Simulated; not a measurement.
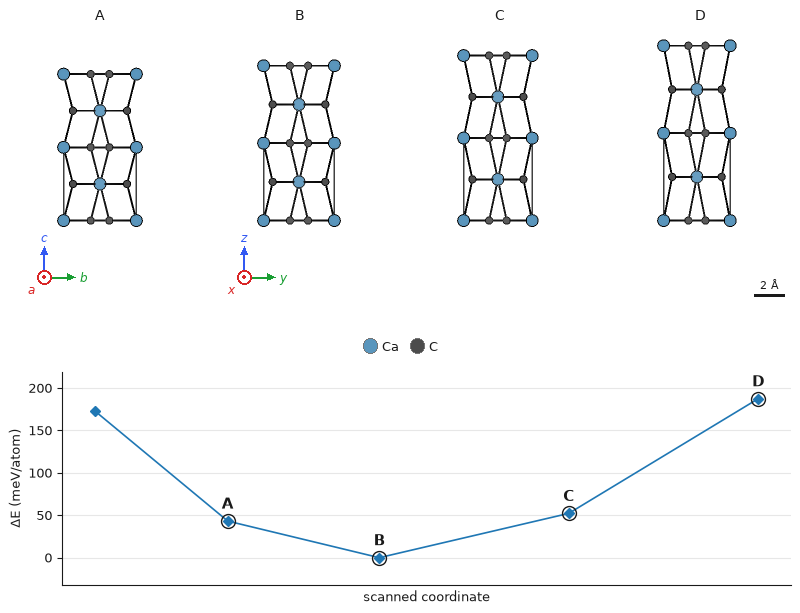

A scan of a crystal of CaC₂ (Immm) along one coordinate. x, y and z are the Cartesian axes of the input. A ball-and-stick model of the conventional cell (2 times the calculation's cell), repeated 2 × 1 × 2 with one cell outlined, seen along the a axis. Lengths and directions refer to the drawn axes.

Level of theory: DFT r2SCAN, scalar-relativistic, plane waves, PAW. (plane-wave cutoff 500 eV; k-point mesh 8 × 8 × 8; occupations gaussian; smearing width 0.05 eV; no spin polarisation). Energies (free energies at the smearing named) are counted from the relaxed crystal.

Which coordinate changes from frame to frame?

The ratio of the cell's length along z to its lengths across, counted as 1 for the reference, is changed at fixed volume (a c/a path), with the atoms kept at their fractional coordinates. In the frames the relative ratio is 0.92 (A), 1.00 (B), 1.10 (C), 1.20 (D). The lowest computed point lies at the relative ratio 1.00 (0.0 meV/atom). The end points stand at 172.7 meV/atom (0.85) and 187.3 meV/atom (1.20). The distortion keeps the space group Immm. At the relative ratio 1.20 the cell of the drawing goes a 3.778 → 3.555 Å, b 4.871 → 4.584 Å, c 5.330 → 6.019 Å.

Time and hardware: 5 of the runs behind this (r2SCAN single point; inputs of 3 atoms) took 8.4 to 13 s of wall time each (median 11 s), on one thread (processor not recorded). The program was a development build.
